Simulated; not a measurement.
# NbRu (P4/mmm): convergence with k mesh

Aim: find how far k mesh must go before the results for NbRu settle, at LDA. This setting moves, with any that are tied to it; all else stays.

Program: an electronic-structure code. These are calculated values, not measurements. Logs are shortened: lines on timing, memory, paths and dates and some standing lists are left out, and cuts for length are marked.

## (1) The structure

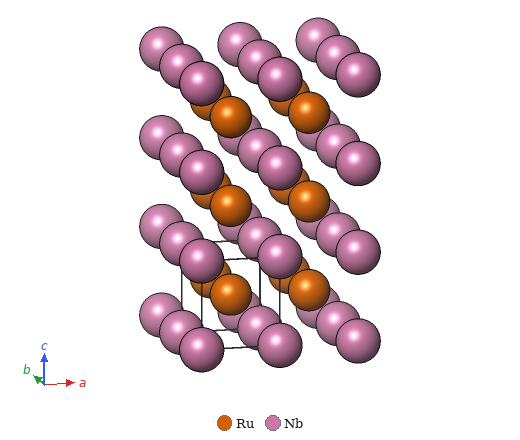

The structure, seen slightly off an axis (ruthenium orange, niobium pink).

## (2) With k mesh 3 × 3 × 3

The input, input.yaml:

```yaml
crystal:
  lattice:
    - [3.0, 0.0, 0.0]
    - [0.0, 3.0, 0.0]
    - [0.0, 0.0, 3.38]
  atoms:
    - { symbol: Ru, position: [0.5, 0.5, 0.5] }
    - { symbol: Nb, position: [0.0, 0.0, 0.0] }
hamiltonian:
  xc: lda
  pseudopotentials: { kind: paw_fr }
magnetization:
  noncollinear: true
  spin_orbit: true
kpoints:
  mp_grid: { grid: [3, 3, 3] }
scf:
  occupations: { method: fermi_dirac, width: 0.05 }
output:
  forces: true
  stress: true
  eigenvalues: true
```

Potentials or basis: built-in PAW.

Command:

```
$ dft run input.yaml --threads 2 --pin off --max-ram 5632MiB --backend cpu --events-out ev --progress --plain --runs-dir out
```

Run time: 2.7 s. Hardware: 2 threads of Intel Xeon at 2.50GHz (Skylake/Cascade Lake), shared host; peak memory 0.38 GiB.

What came out:

```yaml
Free_energy: -10203.8043 eV
Pressure: 0.2 GPa
Band_gap_on_the_k_mesh: none (metal or under the smearing width)
```

## (3) With k mesh 4 × 4 × 4

Changes to input.yaml since step 2:

```diff
@@ -15,3 +15,3 @@
 kpoints:
-  mp_grid: { grid: [3, 3, 3] }
+  mp_grid: { grid: [4, 4, 4] }
 scf:
```

Potentials or basis: built-in PAW.

Command:

```
$ dft run input.yaml --threads 2 --pin off --max-ram 5632MiB --backend cpu --events-out ev --progress --plain --runs-dir out
```

It took 4.5 s on 2 threads of Intel Xeon at 2.50GHz (Skylake/Cascade Lake), shared host; peak memory 0.42 GiB.

What came out:

```yaml
Free_energy: -10203.7698 eV
Pressure: -0.7 GPa
Band_gap_on_the_k_mesh: none (metal or under the smearing width)
```

## (4) With k mesh 5 × 5 × 5

Changes to input.yaml since step 3:

```diff
@@ -15,3 +15,3 @@
 kpoints:
-  mp_grid: { grid: [4, 4, 4] }
+  mp_grid: { grid: [5, 5, 5] }
 scf:
```

Command:

```
$ dft run input.yaml --threads 2 --pin off --max-ram 5632MiB --backend cpu --events-out ev --progress --plain --runs-dir out
```

Wall time 4.3 s (2 threads of Intel Xeon at 2.50GHz (Skylake/Cascade Lake), shared host); peak memory 0.42 GiB.

What came out:

- Free energy: -10203.7407 eV
- Pressure: -0.3 GPa
- Band gap on the k mesh: none (metal or under the smearing width)

## (5) With k mesh 6 × 6 × 6

Changes to input.yaml since step 4:

```diff
@@ -15,3 +15,3 @@
 kpoints:
-  mp_grid: { grid: [5, 5, 5] }
+  mp_grid: { grid: [6, 6, 6] }
 scf:
```

Command:

```
$ dft run input.yaml --threads 2 --pin off --max-ram 5632MiB --backend cpu --events-out ev --progress --plain --runs-dir out
```

Wall time 7.3 s (2 threads of Intel Xeon at 2.50GHz (Skylake/Cascade Lake), shared host); peak memory 0.47 GiB.

What came out:

```
Free energy            : -10203.7126 eV
Pressure               : -0.4 GPa
Band gap on the k mesh : none (metal or under the smearing width)
```

## (6) With k mesh 8 × 8 × 7

Changes to input.yaml since step 5:

```diff
@@ -15,3 +15,3 @@
 kpoints:
-  mp_grid: { grid: [6, 6, 6] }
+  mp_grid: { grid: [8, 8, 7] }
 scf:
```

Potentials or basis: built-in PAW.

Command:

```
$ dft run input.yaml --threads 2 --pin off --max-ram 5632MiB --backend cpu --events-out ev --progress --plain --runs-dir out
```

Wall time 11 s (2 threads of Intel Xeon at 2.50GHz (Skylake/Cascade Lake), shared host); peak memory 0.49 GiB.

It converged, with:

- Free energy: -10203.7284 eV
- Pressure: -0.7 GPa
- Band gap on the k mesh: none (metal or under the smearing width)

## (7) With k mesh 10 × 10 × 9

Changes to input.yaml since step 6:

```diff
@@ -15,3 +15,3 @@
 kpoints:
-  mp_grid: { grid: [8, 8, 7] }
+  mp_grid: { grid: [10, 10, 9] }
 scf:
```

Command:

```
$ dft run input.yaml --threads 2 --pin off --max-ram 5632MiB --backend cpu --events-out ev --progress --plain --runs-dir out
```

It took 19 s on 2 threads of Intel Xeon at 2.50GHz (Skylake/Cascade Lake), shared host; peak memory 0.55 GiB.

It converged, with:

```
Free energy            : -10203.7281 eV
Pressure               : -0.5 GPa
Band gap on the k mesh : none (metal or under the smearing width)
```

## (8) With k mesh 12 × 12 × 11

Changes to input.yaml since step 7:

```diff
@@ -15,3 +15,3 @@
 kpoints:
-  mp_grid: { grid: [10, 10, 9] }
+  mp_grid: { grid: [12, 12, 11] }
 scf:
```

Command:

```
$ dft run input.yaml --threads 2 --pin off --max-ram 5632MiB --backend cpu --events-out ev --progress --plain --runs-dir out
```

Run time: 29 s. Hardware: 2 threads of Intel Xeon at 2.50GHz (Skylake/Cascade Lake), shared host; peak memory 0.64 GiB.

Results (log left out):

```yaml
Free_energy: -10203.7160 eV
Pressure: -0.3 GPa
Band_gap_on_the_k_mesh: none (metal or under the smearing width)
```

## (9) With k mesh 14 × 14 × 13

Changes to input.yaml since step 8:

```diff
@@ -15,3 +15,3 @@
 kpoints:
-  mp_grid: { grid: [12, 12, 11] }
+  mp_grid: { grid: [14, 14, 13] }
 scf:
```

Potentials or basis: built-in PAW.

Command:

```
$ dft run input.yaml --threads 2 --pin off --max-ram 5632MiB --backend cpu --events-out ev --progress --plain --runs-dir out
```

Log:

```text
Warning: RAYON_NUM_THREADS=2 ignored (pool sized by the plan → 2); use --threads N
Engine: dft, x86_64-unknown-linux-gnu
Pseudopotentials: kind: paw_fr
Pseudopotential: Ru, paw_fr, valence charge 16, recommended cutoff 420 eV (normal), Ru.paw#standard-fr
Pseudopotential: Nb, paw_fr, valence charge 13, recommended cutoff 420 eV (normal), Nb.paw#standard-fr
Functional definition: SPW92
  exchange = slater_x
  correlation = pw_c
non-collinear run that drives no moment, with spin-orbit: no starting moment large enough to seed its density (crystal.atoms[].spin), no starting occupations that ask for one, no magnetisation constraint and no magnetic field, so the semilocal B_xc is pinned to zero
Crystal: 2 atoms, lattice volume = 30.420 Å³
Basis set: ecut = 420 eV, 595 PW (Γ)
Bands: 38, of which v1, the nominal top of the filled ones, is band 29 counted from 1 (28 counted from 0)
Symmetry: 16 space group operations + 16 with time reversal
Magnetic group: BNS 123.340 (UNI 1000), of the structure as read, at distance tolerance 3.1e-5 Å
k-points: 252 of 2548
Projection manifold: j_resolved (fully-relativistic pseudo-atomic orbitals)
Non-local potential: Ru, projectors of the file, l = 0: 3, l = 1: 4, l = 2: 4, l = 3: 2
Non-local potential: Nb, projectors of the file, l = 0: 3, l = 1: 4, l = 2: 4, l = 3: 2
PAW form: soft (Blöchl's): semilocal exchange-correlation on the pseudo side does not see the compensation charge
PAW frozen core: Ru, regenerated for the run's functional, and the local potential with it (the file was generated under x = pbe(κ = 0.804, μ = 0.2195149727645171), c = pbe(β = 0.06672455060314922))
PAW frozen core: Nb, regenerated for the run's functional, and the local potential with it (the file was generated under x = pbe(κ = 0.804, μ = 0.2195149727645171), c = pbe(β = 0.06672455060314922))
PAW one-centre angular grid: Ru, 590 points (default); XC on 64 Gauss nodes
PAW one-centre angular grid: Nb, 590 points (default); XC on 64 Gauss nodes
Initial density: superposition of atomic densities (chi_scale 0.1, normalization cell, long waves kept (reshape's long-wave potential 0.00 eV rms))
Initial wavefunctions: pseudopotential atomic-orbital guess
Functional: x = slater, c = lda
SCF iter   1: F=—  HF=-10205.940801 eV  |F-HF|=—  |Δ(HF+E_count)|=         —  Δρ=1.79e-1  dr2=1.28e1  dr2_m=0.00e0 (ungated)  ethr=3.10e-3  |M|=0.00e0 ∫|m|=0.00e0 μB  |m|>n=0.0e0 m-floor=0.0e0 τ_xc=0.0e0  β_m=0.30  ⟨swp⟩=7.3  Hψ=22288  notcnv=0  defer=4
preconditioner: auto → none  [metal: Δε(μ)=0.006 eV  Ē_g=5.536 eV  σ=0.050 eV  W_gap=0.03  n_scr=6 (ndim 8)  ℏωp=24.3 eV  f_vac=0.000  D(μ)=2.17/eV (n_scr^D=26)  sad-step TF]
SCF iter   2: F=—  HF=-10204.185935 eV  |F-HF|=—  |Δ(HF+E_count)|=    1.75e0  Δρ=7.11e-2  dr2=1.34e0  dr2_m=0.00e0 (ungated)  ethr=3.10e-3  |M|=0.00e0 ∫|m|=0.00e0 μB  |m|>n=0.0e0 m-floor=0.0e0 τ_xc=0.0e0  β_m=0.35  ⟨swp⟩=2.2  Hψ=9902  notcnv=0  defer=426
SCF iter   3: F=—  HF=-10203.811391 eV  |F-HF|=—  |Δ(HF+E_count)|=   3.75e-1  Δρ=4.46e-2  dr2=7.04e-1  dr2_m=0.00e0 (ungated)  ethr=3.10e-3  |M|=0.00e0 ∫|m|=0.00e0 μB  |m|>n=0.0e0 m-floor=0.0e0 τ_xc=0.0e0  β_m=0.36  ⟨swp⟩=2.3  Hψ=7694  notcnv=0  defer=434
SCF iter   4: F=—  HF=-10203.709200 eV  |F-HF|=—  |Δ(HF+E_count)|=   1.02e-1  Δρ=1.43e-2  dr2=3.11e-2  dr2_m=0.00e0 (ungated)  ethr=2.43e-3  |M|=0.00e0 ∫|m|=0.00e0 μB  |m|>n=0.0e0 m-floor=0.0e0 τ_xc=0.0e0  β_m=0.59  ⟨swp⟩=2.3  Hψ=7262  notcnv=0  defer=450
SCF iter   5: F=—  HF=-10203.716249 eV  |F-HF|=—  |Δ(HF+E_count)|=   7.05e-3  Δρ=2.95e-3  dr2=1.69e-3  dr2_m=0.00e0 (ungated)  ethr=1.07e-4  |M|=0.00e0 ∫|m|=0.00e0 μB  |m|>n=0.0e0 m-floor=0.0e0 τ_xc=0.0e0  β_m=0.54  ⟨swp⟩=2.1  Hψ=9824  notcnv=0  defer=404
SCF iter   6: F=—  HF=-10203.715823 eV  |F-HF|=—  |Δ(HF+E_count)|=   4.26e-4  Δρ=8.04e-4  dr2=9.98e-5  dr2_m=0.00e0 (ungated)  ethr=5.82e-6  |M|=0.00e0 ∫|m|=0.00e0 μB  |m|>n=0.0e0 m-floor=0.0e0 τ_xc=0.0e0  β_m=0.72  ⟨swp⟩=2.0  Hψ=6114  notcnv=0  defer=404
SCF iter   7: F=—  HF=-10203.715805 eV  |F-HF|=—  |Δ(HF+E_count)|=   1.78e-5  Δρ=1.68e-4  dr2=1.25e-5  dr2_m=0.00e0 (ungated)  ethr=3.44e-7  |M|=0.00e0 ∫|m|=0.00e0 μB  |m|>n=0.0e0 m-floor=0.0e0 τ_xc=0.0e0  β_m=0.75  ⟨swp⟩=2.0  Hψ=8306  notcnv=0  defer=404
SCF iter   8: F=—  HF=-10203.715804 eV  |F-HF|=—  |Δ(HF+E_count)|=   1.34e-6  Δρ=1.97e-5  dr2=1.05e-7  dr2_m=0.00e0 (ungated)  ethr=4.31e-8  |M|=0.00e0 ∫|m|=0.00e0 μB  |m|>n=0.0e0 m-floor=0.0e0 τ_xc=0.0e0  β_m=0.67  ⟨swp⟩=1.9  Hψ=5059  notcnv=0  defer=404
SCF iter   9: F=-10203.715804 eV  HF=-10203.715804 eV  |F-HF|=4.71e-9  |Δ(HF+E_count)|=   4.34e-8  Δρ=5.15e-6  dr2=8.31e-9  dr2_m=0.00e0 (ungated)  ethr=3.45e-10  |M|=0.00e0 ∫|m|=0.00e0 μB  |m|>n=0.0e0 m-floor=0.0e0 τ_xc=0.0e0  ⟨swp⟩=8.0  Hψ=18107  notcnv=0
SCF 1 converged in 9 iterations: F = -10203.715804 eV  dr2 = 8.31e-9
SCF converged after 9 iterations
Magnetization: |M| = 0.0000 μB,  M = (+0.0000, +0.0000, +0.0000) μB
Absolute magnetization: 0.0000 μB (∫|m|)
  site 0: m = (+0.0000, +0.0000, +0.0000) μB, |m| = 0.0000 μB  (R = 1.12 Å)
  site 1: m = (+0.0000, +0.0000, +0.0000) μB, |m| = 0.0000 μB  (R = 1.12 Å)
Free energy (F): -10203.715804 eV
Harris-Foulkes:  -10203.715804 eV  (|F-HF|=4.71e-9)
Internal energy: -10203.695133 eV  (E = F + TS)
E sigma→0 (E₀):  -10203.705468 eV
Entropy (-TS):   -0.020671 eV (-10.336 meV/atom)
Fermi energy:    21.401844 eV
--- Per-component energies (eV) ---
  E_band       = -120.595959
  E_kinetic    = 913.164607
  E_local      = -2015.666204  (includes V_loc(G=0)·N_el)
  E_nonlocal   = 472.057376
  E_hartree    = 649.833726
  E_xc         = -365.296632
  E_vxc        = -453.265040  (∫ρ·V_xc dr)
  E_paw        = -6308.888341  (= ΣΔE_a)
  E_vpaw       = -336.556974  (= ΣTr[D̂ρ^β])
  E_aug_tail   = -0.000223  (compensation charges beyond the density's cutoff)
  E_ewald      = -3549.901119
  E_core_change = 1.001678  (= ΣΔE_core)
  E_smearing   = -0.020671  (= −TS)
  E_closure    = -0.000000  (closes the sum)
  Σ components = -10203.715804   (vs F -10203.715804, Δ=0.00e0)
--- Forces (eV/Å), atoms counted from 1 ---
  atom   1  Ru    -0.00000000     0.00000000     0.00000000
  atom   2  Nb    -0.00000000     0.00000000     0.00000000
  max |Σ_I F_I| component: 2.72e-29 eV/Å
--- Stress (GPa, compression-positive) ---
        0.034063       0.000000       0.000000
        0.000000       0.034063       0.000000
        0.000000       0.000000      -1.079281
  P = ⅓ Tr σ = -0.3371 GPa (-3.371 kbar)
--- Band table (eV; the first three rows and the last of 252) ---
  k-point 0: bands = ["-51.2779", "-51.2779", "-33.7189", "-33.7189", "-23.6896", "-23.6896", "-20.2787", "-20.2787", "-20.2059", "-20.2059", "-11.1139", "-11.1139", "-9.0008", "-9.0008", "-8.8651", "-8.8651", "13.8934", "13.8934", "15.4660", "15.4660", "15.7237", "15.7237", "18.9699", "18.9699", "19.0802", "19.0802", "20.0556", "20.0556", "21.6479", "21.6479", "23.1237", "23.1237", "25.2140", "25.2140", "25.3898", "25.3898", "25.5534", "25.5534"]
  k-point 1: bands = ["-51.2777", "-51.2777", "-33.7186", "-33.7186", "-23.6897", "-23.6897", "-20.2795", "-20.2795", "-20.2052", "-20.2052", "-11.1191", "-11.1191", "-9.0118", "-9.0118", "-8.8660", "-8.8660", "14.0079", "14.0079", "15.5514", "15.5514", "15.7789", "15.7789", "18.9926", "18.9926", "19.1046", "19.1046", "20.0871", "20.0871", "21.5141", "21.5141", "23.1061", "23.1061", "25.1081", "25.1081", "25.1178", "25.1178", "25.3134", "25.3134"]
  k-point 2: bands = ["-51.2771", "-51.2771", "-33.7179", "-33.7179", "-23.6898", "-23.6898", "-20.2817", "-20.2817", "-20.2034", "-20.2034", "-11.1335", "-11.1335", "-9.0418", "-9.0418", "-8.8687", "-8.8687", "14.3416", "14.3416", "15.7954", "15.7954", "15.9429", "15.9429", "19.0618", "19.0618", "19.1788", "19.1788", "20.1770", "20.1770", "21.1423", "21.1423", "23.0382", "23.0382", "24.4435", "24.4435", "24.5916", "24.5916", "25.0055", "25.0055"]
  k-point 251: bands = ["-51.2442", "-51.2442", "-33.5822", "-33.5822", "-23.7821", "-23.7821", "-20.3861", "-20.3861", "-20.3410", "-20.3410", "-11.4810", "-11.4810", "-9.4742", "-9.4742", "-9.2907", "-9.2907", "17.6958", "17.6958", "18.0081", "18.0081", "18.1435", "18.1435", "18.1567", "18.1567", "18.9335", "18.9335", "19.0389", "19.0389", "21.1884", "21.1884", "21.9630", "21.9630", "24.5826", "24.5826", "25.8677", "25.8677", "29.3365", "29.3365"]
```

Run time: 39 s. Hardware: 2 threads of Intel Xeon at 2.50GHz (Skylake/Cascade Lake), shared host; peak memory 0.75 GiB.

What came out:

```
Free energy            : -10203.7158 eV
Pressure               : -0.3 GPa
Band gap on the k mesh : none (metal or under the smearing width)
```

## (10) The series at a glance

```csv
k mesh,"energy less the tightest run, at zero smearing (meV/atom)",pressure (GPa),SCF cycles,CPU time (s),peak memory (GiB)
3 × 3 × 3,-41.36,0.21,9,4.5,0.38
4 × 4 × 4,-27.16,-0.67,9,7.9,0.42
5 × 5 × 5,-12.29,-0.27,9,7.7,0.42
6 × 6 × 6,1.93,-0.35,9,14,0.47
8 × 8 × 7,-7.45,-0.70,9,20,0.49
10 × 10 × 9,-7.70,-0.45,9,34,0.55
12 × 12 × 11,-0.52,-0.34,9,54,0.64
14 × 14 × 13,0.00,-0.34,9,76,0.75
```

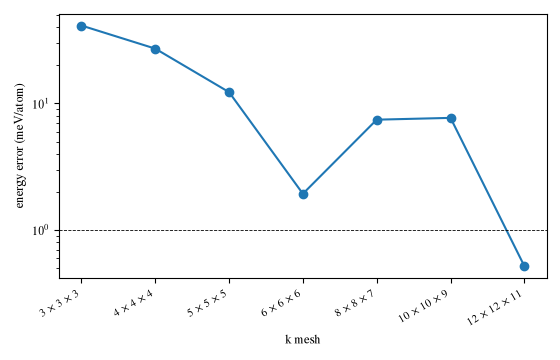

Size of the energy error against the tightest run, which is left out; errors under 0.01 meV/atom are drawn at 0.01, and the dashed line marks 1 meV/atom.

Against the tightest run, the energy stays within 1 meV/atom from 12 × 12 × 11 on; the pressure stays within 0.1 GPa from 12 × 12 × 11 on. Meshes of other sizes hit other points, so gaps and Fermi surfaces needn't settle smoothly. The tightest run that finished is the yardstick and may itself not be fully converged.
